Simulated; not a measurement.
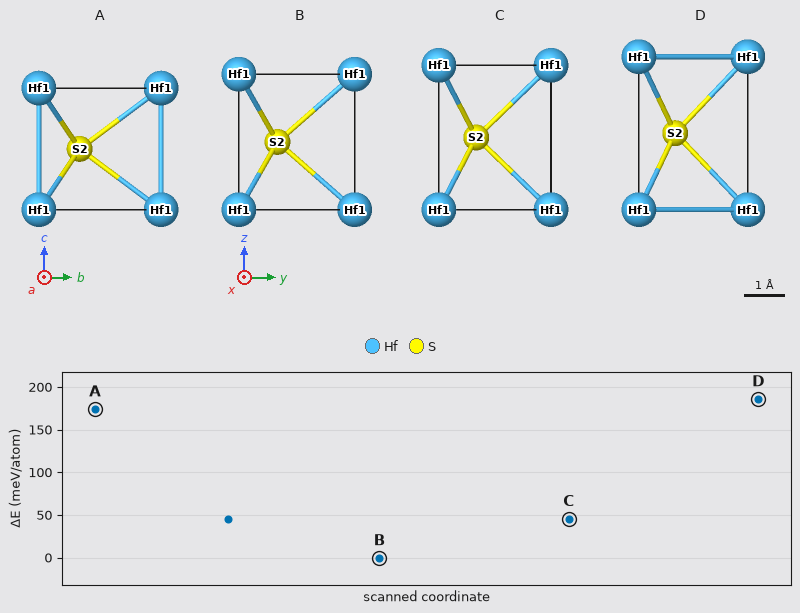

A scan of a crystal of HfS (P-6m2) along one coordinate. x, y and z are the Cartesian axes of the input. Style: ball-and-stick. Shown: the cell of the calculation, along the a axis.

These are results of an electronic-structure code, DFT PBE, scalar-relativistic, plane waves, PAW, not measurements. Settings: plane-wave cutoff 420 eV; k-point mesh 18 × 18 × 16; occupations gaussian; smearing width 0.15 eV; no spin polarisation. Energies (free energies at the smearing named) are counted from the cell as listed in its source, which wasn't relaxed.

**Which coordinate changes from frame to frame?**

The ratio of the cell's length along z to its lengths across, counted as 1 for the reference, is changed at fixed volume (a c/a path), with the atoms kept at their fractional coordinates. In the frames the relative ratio is 0.85 (A), 1.00 (B), 1.10 (C), 1.20 (D). Of the computed points the lowest is at the relative ratio 1.00, 0.0 meV/atom. At the ends of the scan the energy is 174.4 meV/atom (0.85) and 186.3 meV/atom (1.20). The unrelaxed reference is under a pressure of 2.2 GPa. The distortion keeps the space group P-6m2. At the relative ratio 1.20 the cell of the drawing goes a 3.385 → 3.186 Å, b 3.385 → 3.186 Å, c 3.429 → 3.872 Å.

Timing: 5 of the runs behind this (PBE single point; inputs of 2 atoms) needed 21 to 26 s of wall time each (median 22 s), on one thread (processor not recorded). The program was a development build.
